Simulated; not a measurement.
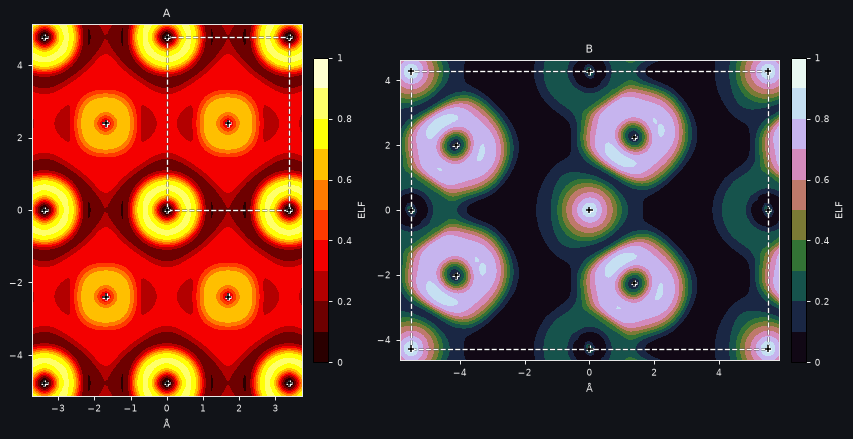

The electron localisation function of 2 systems, each on a plane through atoms (crosses mark nuclei in the plane).

These are results of DFT, PAW plane waves, PBE, not measurements.

System 1: GaAgSe2, the (11̄0) plane of the conventional cell. Space group I-42d.

```xyz
16
Lattice="6.0491 0.0000 0.0000 0.0000 6.0491 0.0000 0.0000 0.0000 11.0187" Properties=species:S:1:pos:R:3 pbc="T T T"
Ag    0.0000    0.0000    0.0000
Ag    3.0246    3.0246    5.5093
Ag    0.0000    3.0246    2.7547
Ag    3.0246    0.0000    8.2640
Ga    0.0000    0.0000    5.5093
Ga    3.0246    3.0246    0.0000
Ga    3.0246    0.0000    2.7547
Ga    0.0000    3.0246    8.2640
Se    1.6827    1.5123    1.3773
Se    4.7072    4.5368    6.8867
Se    4.5368    1.3419    4.1320
Se    1.5123    4.3664    9.6413
Se    1.3419    1.5123    6.8867
Se    4.3664    4.5368    1.3773
Se    1.5123    4.7072    4.1320
Se    4.5368    1.6827    9.6413
```

System 2: ZrIr, the (011̄) plane of the conventional cell. Space group Pm-3m; built by placing these elements on a known structure type; computed pressure about −11 GPa in this cell; computed without spin polarisation.

Match each panel to its system.

Panel A is system 2, ZrIr: the plane holds Zr and Ir. Zr–Ir (2.92 Å): the ELF is about 0.30 at the midpoint: no localised pair shows between them. Panel B is system 1, GaAgSe2: the plane holds Ag, Ga and Se. Ga–Se (2.45 Å): the ELF is about 0.70 at the midpoint.

Timing: of two timed runs behind this (inputs of 2 to 8 atoms), the shorter took 5.8 s of wall time and the longer 99 s, on 2 threads of Arm Neoverse V1 or Arm Neoverse V2. Launch command: `dft run input.yaml --threads 2 --pin off --max-ram 2560MiB --backend cpu --events-out ev --progress --plain --runs-dir out`. The hosts were shared, so the times are rough. The program was a development build.
